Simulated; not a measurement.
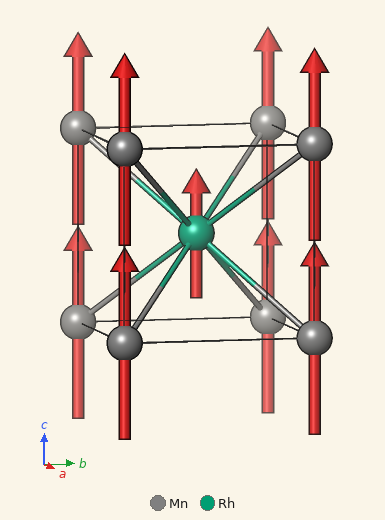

This ball-and-stick model is shown slightly off an axis. Lines trace the edges of the simulation cell. Arrows are the site magnetic moments above 0.25 μB; longer means larger, and red and blue are up and down (without spin-orbit coupling the axis itself is arbitrary).

This is the state reached for MnRh. The calculation used DFT LDA, scalar-relativistic, plane waves, PAW, with a cutoff energy of 420 eV, a 16×16×12 grid in reciprocal space, Gaussian smearing of 0.1 eV, collinear spins.

> Classify the order and state the moments.

Ferromagnetic (within this cell). Site moments: 1 Mn +3.2 μB and 1 Rh +0.6 μB. The net spin moment of the whole cell is 4.0 μB.

The structure was taken from a structure as deposited in the Crystallography Open Database. The geometry was optimised with DFT LDA, scalar-relativistic, plane waves, PAW.

Timing: the LDA cell relaxation behind this (2 atoms in its input) took 85 s (wall time) on one thread of Intel Xeon 6975P-C (Granite Rapids). The host was shared with other jobs. The program was a development build.
